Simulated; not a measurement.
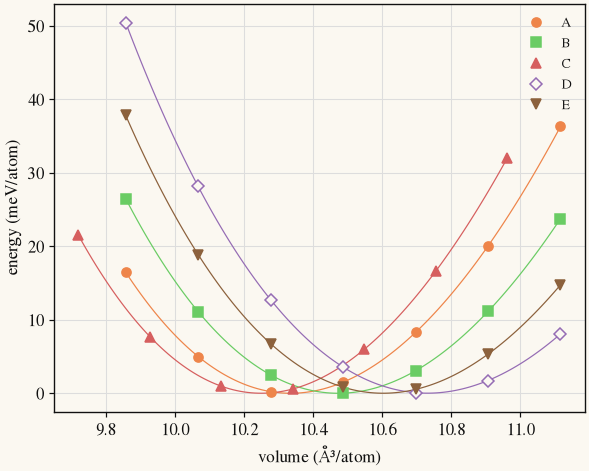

Plotted: energy against volume, with one curve for each functional, for SiC (space group P6_3mc). The labels are replaced by letters. In alphabetical order the cases are: BLYP; PBE; PBEsol; r2SCAN + D3(BJ); rPW86-PBE + rVV10.

How it was computed, with an electronic-structure code: plane-wave DFT, no spin polarisation; energies at scaled volumes of the given cell, shape and fractions fixed, counted from the fit's minimum, third-order Birch-Murnaghan fit. All runs: no spin polarisation.

occupations Fermi–Dirac; smearing width 0.05 eV.

**Which letter stands for which functional?**

A: PBEsol; B: PBE; C: r2SCAN + D3(BJ); D: BLYP; E: rPW86-PBE + rVV10.

Keep in mind: the functional was run on potentials made for another functional (BLYP, rPW86-PBE + rVV10); the atomic fractions, and in a volume scan the shape, are frozen while scaling, which makes layered, chain and framework solids too stiff.

Cost: 33 timed runs behind this (inputs of 4 to 12 atoms) took 11 s to 3.5 min of wall time each (median 15 s), on 2 threads of Intel Xeon at 2.5 GHz (Skylake/Cascade Lake). The hosts were shared, so the times are rough. The program was a development build.
